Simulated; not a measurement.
Single-point calculation of NaCuO$_{2}$

- system: NaCuO$_{2}$ (4 atoms in the cell)
- method: DFT LDA, scalar-relativistic, plane waves, PAW, spin-polarised

The structure derives from an entry of the Crystallography Open Database. Figures and captions count atoms from 1; the log counts them from 0 in places.

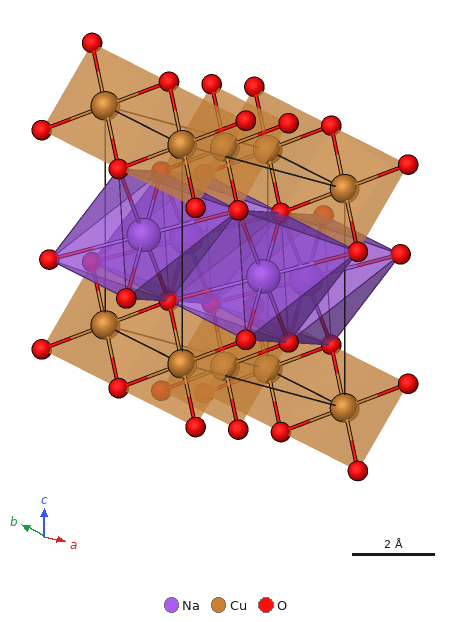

Fig. 1: The structure as given in the input (polyhedral view of the cell 2 times as large as that of the calculation, set on its symmetry axes, seen at an oblique angle; polyhedra are completed across the faces of the cell). An atom can appear more than once, as a periodic image.

### Results in brief

- outcome: converged
- space group (tolerance 0.01 Å): C2/m (12)
- electrons treated: 40
- free energy: −9131.8093 eV
- Fermi energy: 6.608 eV
- gap on the k-point mesh: 0.32 eV
- net moment of the cell: 0.00 μB
- integrated absolute moment: 0.00 μB
- pressure: −7.43 GPa
- largest force (length of the vector): 0.754 eV/Å
- hardware: 4 threads of Arm Neoverse V1, 24 GiB of memory available, shared host
- wall time: 21 s (CPU time 79 s)
- peak memory: 0.77 GiB

Warnings of the run: some starting moments were not kept. Semilocal DFT without U tends to delocalise the d electrons of such compounds and to underestimate the gap.

### Input file
```yaml
crystal:
  lattice:
    - [3.177026605, -1.3739995229, 0.0]
    - [3.177026605, 1.3739995229, 0.0]
    - [-3.1215937694, 0.0, 5.2458253185]
  atoms:
    - { symbol: Na, position: [0.5, 0.5, 0.5] }
    - { symbol: Cu, position: [0.0, 0.0, 0.0], spin: 2.0 }
    - { symbol: O, position: [0.655, 0.655, 0.23] }
    - { symbol: O, position: [0.345, 0.345, 0.77] }
basis:
  ecutwfc: 420
  ecutrho_ratio: 4
kpoints:
  mp_grid: { grid: [14, 14, 6] }
hamiltonian:
  xc: lda
scf:
  occupations: { method: gaussian, width: 0.05 }
output:
  forces: true
  stress: true
  eigenvalues: true
  populations: true
magnetization:
  spin_polarized: true
```

Command:
```bash
dft run input.yaml --threads 4 --pin off --max-ram 9216MiB --backend cpu --events-out ev --progress --plain --runs-dir out
```

### What the program printed
```
Engine: dft, aarch64-unknown-linux-gnu
Pseudopotentials: kind: paw
Pseudopotential: Na, paw, valence charge 9, recommended cutoff 420 eV (normal), Na.paw
Pseudopotential: Cu, paw, valence charge 19, recommended cutoff 420 eV (normal), Cu.paw
Pseudopotential: O, paw, valence charge 6, recommended cutoff 420 eV (normal), O.paw
Functional definition: SPW92
  exchange = slater_x
  correlation = pw_c
Crystal: 4 atoms, lattice volume = 45.798 Å³
Basis set: ecut = 420 eV, 897 PW (Γ)
Bands: 26, of which v1, the nominal top of the filled ones, is band 20 counted from 1 (19 counted from 0)
Symmetry: 4 space group operations
Space group: C2/m (ITA 12), of the structure as read, at distance tolerance 3.6e-5 Å
Magnetic group: BNS 12.58 (UNI 65), of the structure as read, at distance tolerance 3.6e-5 Å
k-points: 324 of 1176
Non-local potential: Na, projectors of the file, l = 0: 3, l = 1: 2, l = 2: 1
Non-local potential: Cu, projectors of the file, l = 0: 3, l = 1: 2, l = 2: 3, l = 3: 1
Non-local potential: O, projectors of the file, l = 0: 2, l = 1: 2, l = 2: 1
PAW form: soft (Blöchl's): semilocal exchange-correlation on the pseudo side does not see the compensation charge
PAW frozen core: Na, regenerated for the run's functional, and the local potential with it (the file was generated under x = pbe(κ = 0.804, μ = 0.2195149727645171), c = pbe(β = 0.06672455060314922))
PAW frozen core: Cu, regenerated for the run's functional, and the local potential with it (the file was generated under x = pbe(κ = 0.804, μ = 0.2195149727645171), c = pbe(β = 0.06672455060314922))
PAW frozen core: O, regenerated for the run's functional, and the local potential with it (the file was generated under x = pbe(κ = 0.804, μ = 0.2195149727645171), c = pbe(β = 0.06672455060314922))
PAW one-centre angular grid: Na, 110 points (default); XC on 64 Gauss nodes
PAW one-centre angular grid: Cu, 590 points (default); XC on 64 Gauss nodes
PAW one-centre angular grid: O, 110 points (default); XC on 64 Gauss nodes
Initial density: superposition of atomic densities (chi_scale 0.1, normalization cell, long waves kept (reshape's long-wave potential 0.04 eV rms))
Starting moments: Σ|m| = 2 μB on 1 of 4 sites
Initial wavefunctions: pseudopotential atomic-orbital guess
Functional: x = slater, c = lda
SCF iter   1: F=—  HF=-9132.202606 eV  |F-HF|=—  |Δ(HF+E_count)|=         —  Δρ=1.69e-1 (↑1.69e-1 ↓1.00e-1)  dr2=4.58e0  dr2_m=6.75e0  M=0.022 μB ∫|m|=0.448 μB  β_m=0.30  ethr=3.10e-3  ⟨swp⟩=5.4  Hψ=67251  notcnv=0
preconditioner: auto → Resta (q_TF=auto, 2.667 Å⁻¹)  ε∞=4.0  [insulator: Δε(μ)=0.086 eV  Ē_g=17.387 eV  σ=0.050 eV  W_gap=0.62  n_scr=18 (ndim 8)  ℏωp=30.1 eV  f_vac=0.000  D(μ)=0.58/eV (n_scr^D=2)  ε∞_Penn≈4.0]
spin=Collinear: Resta preconditioning applied to the charge; magnetization (m = ρ↑ − ρ↓) channel mixes plain (no charge-response kernel on spin).
SCF iter   2: F=—  HF=-9131.874763 eV  |F-HF|=—  |Δ(HF+E_count)|=   3.28e-1  Δρ=1.01e-1 (↑9.61e-2 ↓1.01e-1)  dr2=1.19e0  dr2_m=3.71e0  M=0.008 μB ∫|m|=0.344 μB  β_m=0.30  ethr=3.10e-3  ⟨swp⟩=2.0  Hψ=30924  notcnv=0  defer=1058
preconditioner: auto → Kerker (q_TF=auto, 2.667 Å⁻¹)  [metal: Δε(μ)=0.022 eV  Ē_g=17.384 eV  σ=0.050 eV  W_gap=0.24  n_scr=18 (ndim 8)  ℏωp=30.1 eV  f_vac=0.001  D(μ)=0.31/eV (n_scr^D=0)]
spin=Collinear: Kerker preconditioning applied to the charge; magnetization (m = ρ↑ − ρ↓) channel mixes plain (no charge-response kernel on spin).
SCF iter   3: F=—  HF=-9131.801130 eV  |F-HF|=—  |Δ(HF+E_count)|=   7.36e-2  Δρ=8.48e-2 (↑8.48e-2 ↓5.75e-2)  dr2=8.57e-1  dr2_m=2.00e0  M=0.002 μB ∫|m|=0.280 μB  β_m=0.30  ethr=2.97e-3  ⟨swp⟩=2.5  Hψ=26688  notcnv=0  defer=1062
SCF iter   4: F=—  HF=-9131.723906 eV  |F-HF|=—  |Δ(HF+E_count)|=   7.72e-2  Δρ=5.27e-2 (↑5.27e-2 ↓4.98e-2)  dr2=9.94e-2  dr2_m=1.08e0  M=0.006 μB ∫|m|=0.220 μB  β_m=0.30  ethr=2.14e-3  ⟨swp⟩=2.1  Hψ=25772  notcnv=0  defer=1048
SCF iter   5: F=—  HF=-9131.738520 eV  |F-HF|=—  |Δ(HF+E_count)|=   1.46e-2  Δρ=4.02e-2 (↑3.60e-2 ↓4.02e-2)  dr2=1.99e-2  dr2_m=6.03e-1  M=0.003 μB ∫|m|=0.172 μB  β_m=0.30  ethr=2.48e-4  ⟨swp⟩=2.6  Hψ=27586  notcnv=0  defer=1050
SCF iter   6: F=—  HF=-9131.768913 eV  |F-HF|=—  |Δ(HF+E_count)|=   3.04e-2  Δρ=3.08e-2 (↑2.62e-2 ↓3.08e-2)  dr2=1.45e-2  dr2_m=3.37e-1  M=0.000 μB ∫|m|=0.135 μB  β_m=0.30  ethr=4.97e-5  ⟨swp⟩=2.4  Hψ=22313  notcnv=0  defer=1050
SCF iter   7: F=—  HF=-9131.785989 eV  |F-HF|=—  |Δ(HF+E_count)|=   1.71e-2  Δρ=2.17e-2 (↑2.07e-2 ↓2.17e-2)  dr2=1.24e-3  dr2_m=1.89e-1  M=0.000 μB ∫|m|=0.106 μB  β_m=0.30  ethr=3.62e-5  ⟨swp⟩=2.5  Hψ=24658  notcnv=0  defer=1049
SCF iter   8: F=—  HF=-9131.795411 eV  |F-HF|=—  |Δ(HF+E_count)|=   9.42e-3  Δρ=1.61e-2 (↑1.61e-2 ↓1.57e-2)  dr2=3.59e-4  dr2_m=1.06e-1  M=0.000 μB ∫|m|=0.084 μB  β_m=0.30  ethr=3.10e-6  ⟨swp⟩=2.0  Hψ=27717  notcnv=0  defer=1047
Mixer restart at iter 8: flushing history
spin-set hold released at iteration 8 (site moments contracting): the magnetisation degrees of freedom join the quasi-Newton model from the next iteration; the mixer history was flushed
SCF iter   9: F=—  HF=-9131.801158 eV  |F-HF|=—  |Δ(HF+E_count)|=   5.75e-3  Δρ=1.22e-2 (↑1.22e-2 ↓1.18e-2)  dr2=2.57e-4  dr2_m=6.02e-2  M=0.000 μB ∫|m|=0.067 μB  β_m=0.65  ethr=8.97e-7  ⟨swp⟩=2.0  Hψ=23301  notcnv=0  defer=1046
SCF iter  10: F=—  HF=-9131.809216 eV  |F-HF|=—  |Δ(HF+E_count)|=   8.06e-3  Δρ=6.34e-4 (↑6.34e-4 ↓5.47e-4)  dr2=7.19e-5  dr2_m=1.40e-4  M=-0.000 μB ∫|m|=0.008 μB  β_m=0.82  ethr=6.43e-7  ⟨swp⟩=2.0  Hψ=30002  notcnv=0  defer=1045
SCF iter  11: F=—  HF=-9131.809294 eV  |F-HF|=—  |Δ(HF+E_count)|=   7.79e-5  Δρ=4.29e-4 (↑1.51e-4 ↓4.29e-4)  dr2=6.80e-5  dr2_m=1.95e-5  M=-0.000 μB ∫|m|=0.003 μB  β_m=0.91  ethr=1.80e-7  ⟨swp⟩=2.0  Hψ=22527  notcnv=0  defer=1043
SCF iter  12: F=—  HF=-9131.809373 eV  |F-HF|=—  |Δ(HF+E_count)|=   7.91e-5  Δρ=6.42e-4 (↑6.42e-4 ↓5.24e-4)  dr2=4.34e-4  dr2_m=2.21e-6  M=-0.000 μB ∫|m|=0.001 μB  β_m=0.63  ethr=1.70e-7  ⟨swp⟩=2.0  Hψ=28763  notcnv=0  defer=1043  recentre
SCF iter  13: F=—  HF=-9131.809293 eV  |F-HF|=—  |Δ(HF+E_count)|=   7.94e-5  Δρ=1.20e-4 (↑8.03e-5 ↓1.20e-4)  dr2=1.41e-5  dr2_m=6.62e-7  M=-0.000 μB ∫|m|=0.001 μB  β_m=0.81  ethr=1.70e-7  ⟨swp⟩=2.0  Hψ=28856  notcnv=0  defer=1043
SCF iter  14: F=—  HF=-9131.809291 eV  |F-HF|=—  |Δ(HF+E_count)|=   2.68e-6  Δρ=4.19e-5 (↑4.05e-5 ↓4.19e-5)  dr2=4.19e-6  dr2_m=1.39e-9  M=-0.000 μB ∫|m|=0.000 μB  β_m=0.80  ethr=3.53e-8  ⟨swp⟩=2.0  Hψ=22158  notcnv=0  defer=1042
SCF iter  15: F=—  HF=-9131.809290 eV  |F-HF|=—  |Δ(HF+E_count)|=   6.32e-7  Δρ=3.60e-5 (↑3.11e-5 ↓3.60e-5)  dr2=2.43e-6  dr2_m=4.45e-9  M=0.000 μB ∫|m|=0.000 μB  β_m=0.84  ethr=1.05e-8  ⟨swp⟩=1.6  Hψ=19106  notcnv=0  defer=1042
SCF iter  16: F=—  HF=-9131.809289 eV  |F-HF|=—  |Δ(HF+E_count)|=   4.88e-7  Δρ=2.64e-6 (↑2.61e-6 ↓2.64e-6)  dr2=2.41e-8  dr2_m=7.32e-10  M=0.000 μB ∫|m|=0.000 μB  β_m=0.82  ethr=2.50e-10  ⟨swp⟩=8.8  Hψ=76064  notcnv=0
SCF iter  17: F=—  HF=-9131.809289 eV  |F-HF|=—  |Δ(HF+E_count)|=   7.05e-9  Δρ=2.85e-6 (↑2.83e-6 ↓2.85e-6)  dr2=7.14e-9  dr2_m=6.61e-10  M=0.000 μB ∫|m|=0.000 μB  β_m=0.91  ethr=6.02e-11  ⟨swp⟩=3.0  Hψ=45371  notcnv=0
SCF iter  18: F=—  HF=-9131.809289 eV  |F-HF|=—  |Δ(HF+E_count)|=  3.64e-11  Δρ=6.84e-7 (↑6.84e-7 ↓5.15e-7)  dr2=3.69e-10  dr2_m=4.79e-11  M=0.000 μB ∫|m|=0.000 μB  β_m=0.95  ethr=1.78e-11  ⟨swp⟩=3.0  Hψ=37055  notcnv=0
SCF iter  19: F=-9131.809289 eV  HF=-9131.809289 eV  |F-HF|=1.09e-11  |Δ(HF+E_count)|=  1.06e-10  Δρ=1.59e-7 (↑1.59e-7 ↓1.46e-7)  dr2=4.24e-11  dr2_m=1.59e-13  M=0.000 μB ∫|m|=0.000 μB  ethr=1.00e-12  ⟨swp⟩=2.0  Hψ=32400  notcnv=0
SCF 1 converged in 19 iterations: F = -9131.809289 eV  dr2 = 4.24e-11
  greatest PAW one-centre occupation: 1.000 electrons in one spin orbital (limit 2), on the Cu atom at site 1 (counted from 0), in its partial waves of l = 0
```

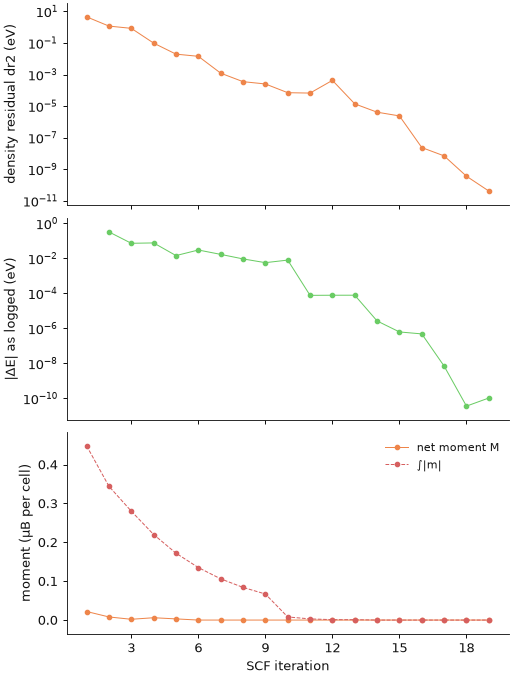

Fig. 2: Convergence of the self-consistent field: density residual dr2, size of the energy change and magnetic moment against the SCF iteration. The residual comes down, with one marked jump up, by a factor of about 6, at step 12. The net moment stays at 0.0 μB per cell, and ∫|m| falls to zero.

```
WARN: the starting moments were not kept: the SCF closed with an absolute magnetisation of 3.5e-7 μB, where they sum to 2 μB in size (1 site). That is at most 0.1 of that sum. Measured as dr2_m measures the in/out step, that magnetisation stands 4.0e-14 eV from none, at or under the dr2_threshold of 1.0e-7 eV: it is no larger than a step whose dr2_m would equal this threshold. The system may hold no moment; this SCF shows only that its start led to no more than that. To try another start: raise the starting moments (crystal.atoms[].spin, magnetization.per_species, magnetization.initial_magnetization, or on a non-collinear deck that types none of these the spinor_matrix: blocks that start its atoms; where the total moment is fixed, keep their sum and leave initial_magnetization as it is; typed ones take the place of any that the run laid by itself, positive ones on a crystal's lanthanoids without a Hubbard term where scf.initial_density.shell_occupations: [] is typed) or, if the notice of its spin-set hold's release reads "site moments contracting" or "site moments show no strong build", lengthen the hold (scf.mixing.spin_hold: { on: { confirm: 4 } }). Each may lead to a state that holds a moment. A second SCF, from the converged charge density, with the starting moments and any scf.initial_density.shell_occupations laid on it anew, would have followed, and was not run: the deck does not ask for one (magnetization.retry_lost_moments is false, the default). To let it run, set magnetization.retry_lost_moments: true and run the deck again, where that key's refused combinations let it; where memory then withholds it, that run's warning says so.
SCF converged after 19 iterations
Magnetization: 0.0000 μB (20.0000 up, 20.0000 down)
Absolute magnetization: 0.0000 μB (∫|ρ↑−ρ↓|, with the PAW one-centre terms)
Spin contamination: 0.0000 ħ² per cell (⟨S²⟩ above its minimum at these occupations)
Per-site moments (μB) at R_I (Å): [(-4.500610209689879e-9, 0.953814769628788), (4.8560638157381624e-8, 0.7622721958393573), (5.480245941879488e-8, 0.7622721958393573), (5.480245935759979e-8, 0.7622721958393573)]
Free energy (F): -9131.809289 eV
Harris-Foulkes:  -9131.809289 eV  (|F-HF|=1.09e-11)
Internal energy: -9131.809289 eV  (E = F + TS)
E sigma→0 (E₀):  -9131.809289 eV
Fermi energy:    6.607907 eV
--- Per-component energies (eV) ---
  E_band       = -736.010591
  E_kinetic    = 763.540640
  E_local      = -7259.808940  (includes V_loc(G=0)·N_el)
  E_nonlocal   = 600.369883
  E_hartree    = 3026.982732
  E_xc         = -271.701428
  E_vxc        = -350.943999  (∫ρ·V_xc dr)
  E_paw        = -2119.736142  (= ΣΔE_a)
  E_vpaw       = -543.138937  (= ΣTr[D̂ρ^β])
  E_aug_tail   = 0.005007  (compensation charges beyond the density's cutoff)
  E_ewald      = -3872.245435
  E_core_change = 0.784393  (= ΣΔE_core)
  E_smearing   = -0.000000  (= −TS)
  E_closure    = 0.000000  (closes the sum)
  Σ components = -9131.809289   (vs F -9131.809289, Δ=0.00e0)
--- Forces (eV/Å), atoms counted from 1 ---
  atom   1  Na     0.00000000     0.00000000     0.00000000
  atom   2  Cu     0.00000000     0.00000000     0.00000000
  atom   3  O     -0.07733813    -0.00000000    -0.75029157
  atom   4  O      0.07733813     0.00000000     0.75029157
  max |Σ_I F_I| component: 1.39e-17 eV/Å
--- Stress (GPa, compression-positive) ---
       -2.222616       0.000000      -2.866555
        0.000000      -9.997344      -0.000000
       -2.866555      -0.000000     -10.083653
  P = ⅓ Tr σ = -7.4345 GPa (-74.345 kbar)
--- Band table (eV; the first three rows and the last of 648) ---
  k-point 0 ↑: bands = ["-105.6472", "-63.7992", "-63.7703", "-62.7031", "-42.4381", "-15.0127", "-14.8986", "-14.8591", "-11.4925", "-10.0380", "0.3417", "1.0820", "2.9818", "3.7667", "4.1434", "4.4896", "4.7355", "5.0102", "5.3592", "6.3932", "8.1497", "10.3296", "14.4484", "16.1606", "20.3466", "20.4821"]
  k-point 1 ↑: bands = ["-105.6472", "-63.7992", "-63.7703", "-62.7031", "-42.4381", "-15.0169", "-14.8987", "-14.8591", "-11.4397", "-10.1038", "0.4769", "1.0871", "2.9874", "3.7689", "4.1434", "4.4186", "4.7380", "4.9857", "5.1428", "6.4121", "8.1767", "10.6148", "13.9861", "16.6467", "19.9025", "20.9906"]
  k-point 2 ↑: bands = ["-105.6472", "-63.7992", "-63.7703", "-62.7031", "-42.4381", "-15.0251", "-14.8988", "-14.8591", "-11.3166", "-10.2527", "0.7855", "1.0972", "3.0033", "3.7785", "4.1317", "4.1436", "4.7391", "4.8533", "4.9372", "6.4398", "8.2295", "11.2713", "13.1941", "17.3779", "19.8039", "21.1151"]
  k-point 323 ↓: bands = ["-105.6471", "-63.7994", "-63.7703", "-62.7044", "-42.4331", "-15.0756", "-14.9382", "-14.8673", "-11.1143", "-10.0210", "0.6324", "1.0583", "2.3382", "2.4222", "4.0833", "4.2526", "4.8702", "5.2103", "5.2406", "6.0514", "8.1241", "12.9559", "14.6279", "15.2806", "18.8846", "19.2721"]
--- Löwdin populations: 4 sites ---
  site symbol       q [e]    m [muB]
     0     Na      8.2790    -0.0000
     1     Cu     17.7891    -0.0000
     2      O      6.8648     0.0000
     3      O      6.8648     0.0000
  spilling = 0.005061 (of n_electrons = 40.000000)
```

### File populations.tsv
```
# site	symbol	l	j	q_up	q_dn
# orbitals = lowdin
# n_electrons = 40.000000
# spilling = 0.005061
0	Na	0_2S	-	0.990388	0.990388
0	Na	0_3S	-	0.151655	0.151655
0	Na	1_2P	-	2.997454	2.997454
1	Cu	0_3S	-	0.997673	0.997673
1	Cu	0_4S	-	0.289528	0.289528
1	Cu	1_3P	-	2.999135	2.999135
1	Cu	2_3D	-	4.608198	4.608198
2	O	0_2S	-	0.917557	0.917557
2	O	1_2P	-	2.514819	2.514819
3	O	0_2S	-	0.917557	0.917557
3	O	1_2P	-	2.514819	2.514819
```

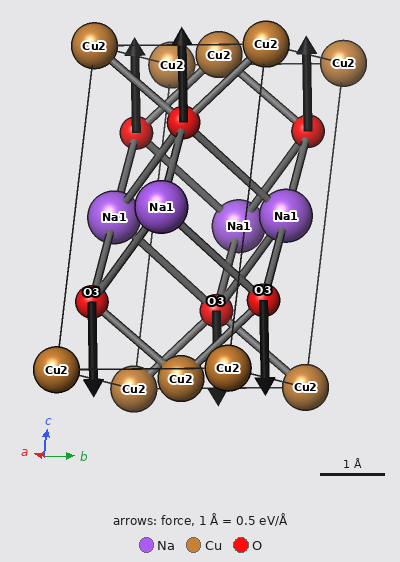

Fig. 3: Forces on the atoms as black arrows (ball-and-stick view of the cell 2 times as large as that of the calculation, set on its symmetry axes, seen at an oblique angle; atoms are numbered from 1 in the order of the input). The largest act on O3, O4 (0.75 eV/Å). The geometry is not a stationary point of this energy.
